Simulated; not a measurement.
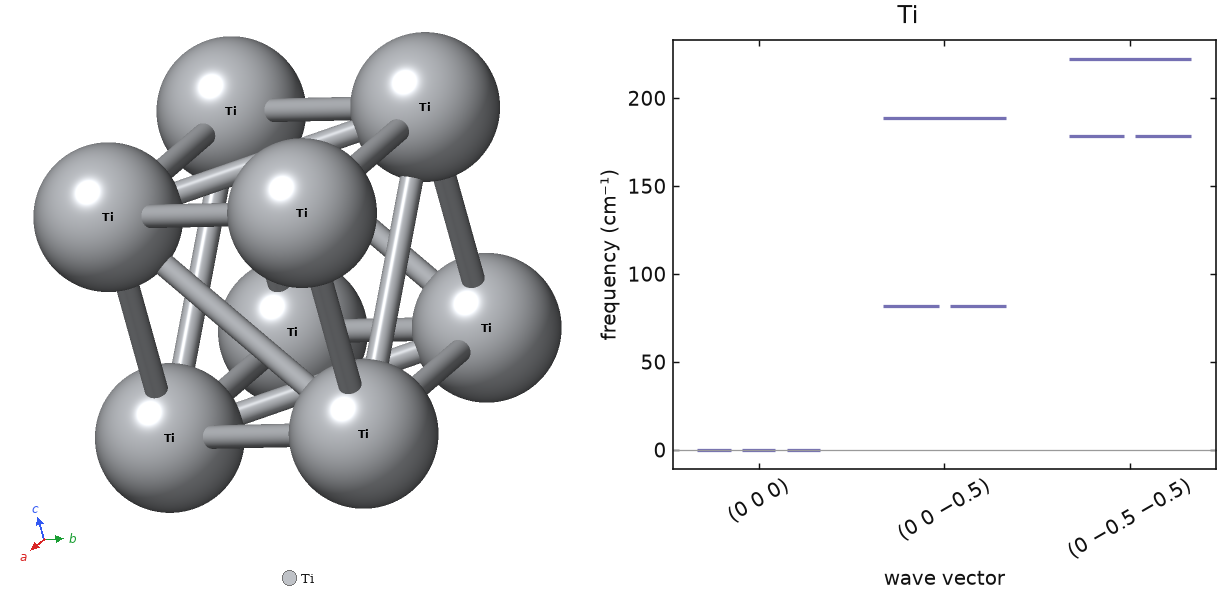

Computed with an electronic-structure code: harmonic phonon frequencies at the irreducible points of a q mesh with atoms at rest in the given cell, q in fractions of the reciprocal cell vectors, no long-range term at q = 0, imaginary frequencies are negative, the first points where there are many; plane waves with PAW datasets. Level: LDA, no spin polarisation.

wave cutoff 420 eV; k mesh 20×20×20; occupations Fermi–Dirac; smearing width 0.15 eV; volume relative to the relaxed cell 1.02; phonon method linear response; q mesh 2×2×2.

Starting cell:
```yaml
crystal:
  lattice:
    - [0.00000, 2.01785, 2.01785]
    - [2.01785, 0.00000, 2.01785]
    - [2.01785, 2.01785, 0.00000]
  atoms:
    - { symbol: Ti, position: [0.00000, 0.00000, 0.00000] }
```

**Figure.** Phonon frequencies at several wave vectors (in fractions of the reciprocal vectors of the given cell) for Ti, space group Fm-3m (No. 225). Imaginary frequencies are drawn as negative. The cell is drawn beside the plot.

No frequency is imaginary, so the structure is stable to these displacements at the wave vectors computed. The highest mode among the wave vectors computed lies at 222.2 cm⁻¹, at (0 −0.5 −0.5).

Note: metal sensitive to the k mesh.

Cost: the LDA phonon run behind this took 57 s (wall time) on one thread of Intel Xeon Platinum 8488C (Sapphire Rapids), with a peak memory of 1.2 GiB. Launch command: `dft run input.yaml --threads 1 --pin off --max-ram 3072MiB --backend cpu --events-out ev --progress --plain --runs-dir out`. The host was shared with other jobs. The program was a development build.
